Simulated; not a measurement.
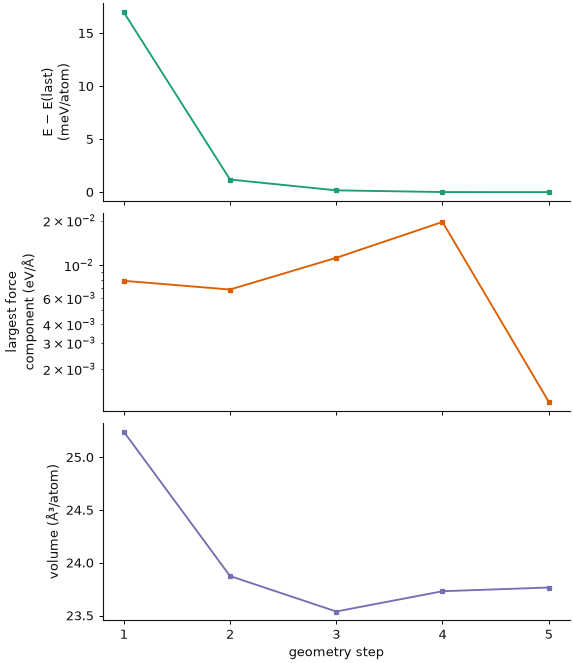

History of a geometry optimisation. The run: CdHg₂ (I4/mmm, 3 atoms in the cell), by DFT r2SCAN, scalar-relativistic, plane waves, PAW; cutoff 500 eV, 14×14×14 k-mesh, Gaussian smearing of 0.1 eV. Atoms and cell relax. A closing SCF on a freshly chosen basis isn't drawn.

The optimisation met its thresholds at geometry 5, counting the start as the first. The energy fell by about 17 meV/atom from the first step to the last. The largest force component goes from about 8 × 10⁻³ eV/Å at the start to 1.2 × 10⁻³ eV/Å at the end, with a peak of 0.02 eV/Å at step 4. The volume shrinks from 25.2 to 23.8 Å³ per atom (−6 %), overshooting to 23.5 at step 3.

Cost: a run of the r2SCAN cell relaxation behind this (3 atoms in its input) took 6.5 min of wall time on one thread (processor not recorded). The program was a development build.
